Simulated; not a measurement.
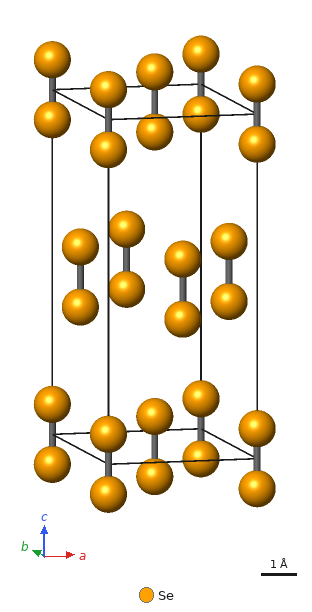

This is a symmetric starting cell of Se (made from another compound by putting Se in place of O). A ball-and-stick model of the conventional cell (4 times the calculation's cell), seen slightly off an axis. Lengths and directions refer to the drawn axes.

All numbers below come from DFT PBEsol, scalar-relativistic, plane waves, PAW. Set-up: plane-wave cutoff 420 eV; k-point mesh 12 × 12 × 12; occupations gaussian; smearing width 0.1 eV; no spin polarisation.

Change: All lengths are scaled by +2.7 % (volume +8.3 %), the atoms keeping their fractional coordinates. No relaxation follows. The starting cell wasn't computed here and needn't be at equilibrium, so the pressure needn't be due to the change alone.

Input
```yaml
crystal:
  lattice:
    - [0.0, 3.2272867167, 5.1219615071]
    - [2.2637941295, 0.0, 5.1219615071]
    - [2.2637941295, 3.2272867167, 0.0]
  atoms:
    - { symbol: Se, position: [0.0871, 0.0871, 0.9129] }
    - { symbol: Se, position: [0.9129, 0.9129, 0.0871] }
basis:
  ecutwfc: 420
kpoints:
  mp_grid: { grid: [12, 12, 12] }
hamiltonian:
  xc: pbesol
scf:
  occupations: { method: gaussian, width: 0.1 }
output:
  forces: true
  stress: true
  eigenvalues: true
```

Launched with:
```bash
dft run input.yaml --threads 1 --pin off --max-ram 1331MiB --backend cpu --events-out ev --progress --plain --runs-dir out
```

What does the calculation give for the changed structure?

The pressure is 22.7 GPa (not all of it need come from the change, since the unchanged cell can be under pressure at this level too). The principal stresses (compression positive) are 77.7 GPa along c, −3.9 GPa along a, −5.7 GPa along b. The largest forces, 21 eV/Å, act on Se1 and Se2; on Se2 it points along −c. Among the bonded contacts that change: Se–Se 1.737 → 1.784 Å. The space group stays Fmmm (No. 69).

Drawn alike, the variant:

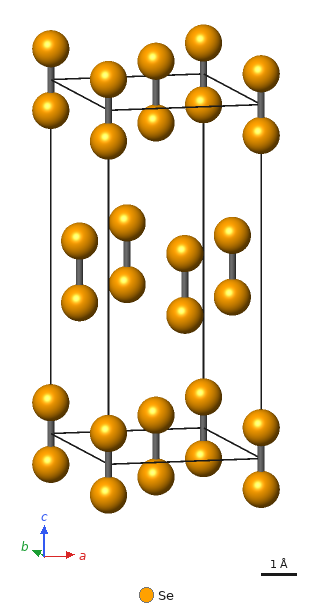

Cost: the PBEsol single point behind this (2 atoms in its input) needed 21 s of wall time on one thread (processor not recorded). The program was a development build.
